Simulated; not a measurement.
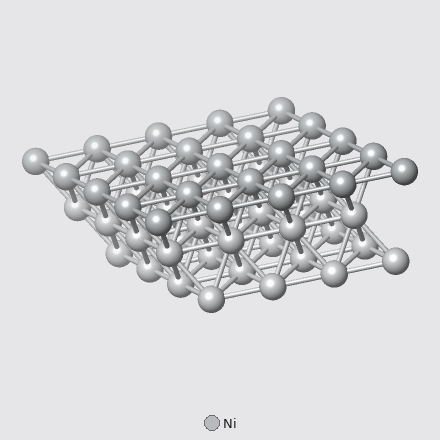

The system is Li on a Ni(111) slab cut from the Fm-3m phase, its upper half relaxed before the scan (12 atoms of substrate and one adsorbate in a 2 × 2 cell); the picture shows it without the atoms that are moved over the map. Li is moved over the surface cell; relaxed at each place: the height of the adsorbate's atoms; substrate rigid; the origin of the map has the adsorbate above Ni9. Places are given modulo a cell vector. The map is drawn in real space over the plane of the surface. The scan uses a 6 × 6 grid; 10 points were computed and 26 follow by symmetry. Places are given in fractions of the 1 × 1 surface cell. Energies: meV, counted from the lowest grid point. The electronic state followed may not be the lowest one. Computed with DFT PBE, scalar-relativistic, plane waves, PAW. Settings: cutoff 420 eV, k-mesh 6×6×1, gaussian smearing 0.1 eV, spin-polarised.

Range: position of Li13 along the first surface vector from 0.000 to 0.833; position of Li13 along the second surface vector from 0.000 to 0.833.

What will the energy surface look like?

The lowest grid point is at a threefold hollow over a second-layer Ni atom, (2/6, 4/6) of the cell vectors. There is a further well near a threefold hollow over a third-layer Ni atom, (4/6, 2/6) of the cell vectors (1.2 meV above the lowest at that grid point). The highest grid point, the top site over a surface Ni atom, (0/6, 0/6) of the cell vectors, lies 199 meV above the lowest. On the interpolated surface the easiest way out of the lowest well to the well at a threefold hollow over a third-layer Ni atom, (4/6, 2/6) of the cell vectors passes a barrier of about 26 meV. At the lowest point the adsorbate has 3 Ni at 2.47 Å as nearest neighbours, at the highest 1 Ni at 2.19 Å. Its relaxed height above the top atom is 2.01 Å at the lowest and 2.19 Å at the highest point.

```tsv
second ↓, first →	0/6	1/6	2/6	3/6	4/6	5/6
5/6	163	100	27	27	100	163
4/6	77	27	0	27	77	101
3/6	26	27	27	26	28	28
2/6	77	100	77	28	1	28
1/6	163	163	101	28	28	101
0/6	199	163	77	26	77	163
```

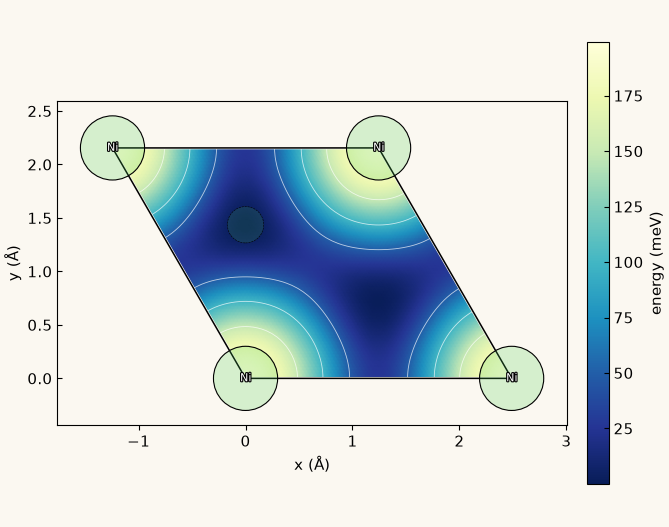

Drawn: a smooth colour map with a few white contour lines, labelled circles for the atoms of the top layer and small ones for the second layer, the outline of one cell of the plane. Between grid points the surface is interpolated.

Each point was launched as `dft run input.yaml --threads 8 --pin off --max-ram 22528MiB --backend cpu --events-out ev --progress --plain --runs-dir out`. The whole map (10 points run) took 34 min on 8 threads of Arm Neoverse N1, on a shared host.

PAW datasets: the set soft_1.
